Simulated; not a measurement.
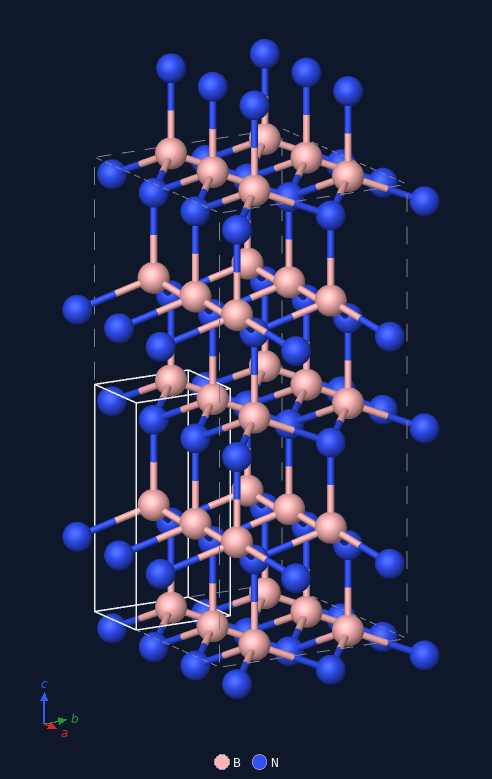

An orthographic ball-and-stick view of the structure, slightly off an axis. The solid frame is a single conventional unit cell within a 3×2×2 block. Some neighbours outside the box are added. Cell: a = 2.544 Å, b = 2.544 Å, c = 4.208 Å, α = 90.00°, β = 90.00°, γ = 120.00°.

- The solid is BN.
- It belongs to space group P6_3mc (No. 186) and has a primitive hexagonal lattice.
- The prototype is wurtzite.
- Content of the cell: 2 B, 2 N (Z = 2).
- Around each B lie four N in a tetrahedral arrangement at about 1.6 Å. N is coordinated by four B in a tetrahedral arrangement at about 1.6 Å.
- The bonds build a three-dimensional framework.

Provenance: a structure listed in the Materials Project, with elements exchanged, so it need not be a known form of the compound. Relaxation method: unnamed code, DFT r2SCAN, scalar-relativistic, plane waves, PAW.

A run of the r2SCAN cell relaxation behind this (4 atoms in its input) needed 20 s of wall time on one thread of Intel Xeon at 2.7 GHz, with a peak memory of 0.41 GiB. The host was shared, so the time is rough. The program was a development build.
